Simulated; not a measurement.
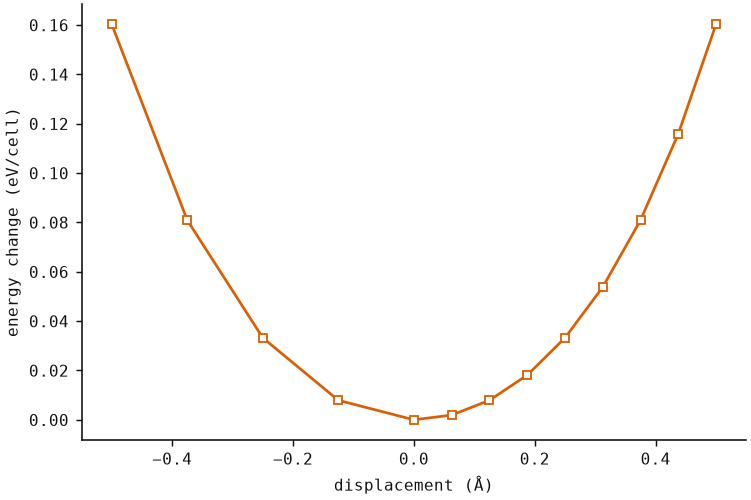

The figure shows the energy change against displacement for CsCl, space group Pm-3m (No. 221).

Structure:
```xyz
2
Lattice="4.1230 0.0000 0.0000 0.0000 4.1230 0.0000 0.0000 0.0000 4.1230" Properties=species:S:1:pos:R:3 pbc="T T T"
Cs    0.0000    0.0000    0.0000
Cl    2.0615    2.0615    2.0615
```

How it was computed, with an electronic-structure code: all atoms of one element of a crystal moved along a line, all else fixed, by plane-wave density functional theory with PAW datasets, free energies less that of the undisturbed cell, pressure positive in compression; scalar-relativistic. Level: r2SCAN, no spin polarisation.

wave cutoff 500 eV; k mesh 6×6×6; occupations Gaussian; smearing width 0.05 eV; k shift (0, 0, 0) (mesh steps); start as given; moved element Cl; direction (0.5774, 0.5774, 0.5774) (Cartesian unit vector).

The points at displacement −0.375, −0.125, 0.25 and 0.5 follow from computed ones by symmetry.

From this curve and the settings, what does the calculation give for the force along the direction (sum over moved atoms), pressure and gap on the k mesh at the same points?

The force along the direction (sum over moved atoms) falls from 0.80 eV/Å at displacement −0.5000 Å to −0.80 eV/Å at 0.5000 Å, and changes sign near 0.00 Å. The pressure goes from 1.866 GPa at displacement −0.5000 Å to 1.866 GPa at 0.5000 Å, not monotonically, with a low of 0.239 GPa at 0.0000 Å. The gap on the k mesh stays open and runs from 6.005 eV at displacement −0.5000 Å to 6.005 eV at 0.5000 Å, with its largest value, 6.039 eV, at −0.3750 Å, with its least value, 5.902 eV, at 0.0000 Å.

```
displacement (Å)  force along the direction (sum over moved atoms) (eV/Å)  pressure (GPa)  gap on the k mesh (eV)
         -0.5000                                                     0.80           1.866                   6.005
         -0.3750                                                     0.49           1.112                   6.039
         -0.2500                                                     0.28           0.614                   5.966
         -0.1250                                                     0.13           0.331                   5.918
          0.0000                                                     0.00           0.239                   5.902
          0.0625                                                    -0.06           0.262                   5.906
          0.1250                                                    -0.13           0.331                   5.918
          0.1875                                                    -0.20           0.448                   5.938
          0.2500                                                    -0.28           0.614                   5.966
          0.3125                                                    -0.38           0.834                   6.002
          0.3750                                                    -0.49           1.112                   6.039
          0.4375                                                    -0.63           1.454                   6.024
          0.5000                                                    -0.80           1.866                   6.005
```

Caveats: reference crystal is not relaxed.

Cost: 7 of the runs behind this (r2SCAN single point; inputs of 2 atoms) took 4 to 7.8 s of wall time each (median 7.8 s), on one thread of Arm Neoverse V1. Launch command: `dft run input.yaml --threads 1 --pin off --max-ram 2560MiB --backend cpu --events-out ev --progress --plain --runs-dir out`. The hosts were shared, and the program was a development build.
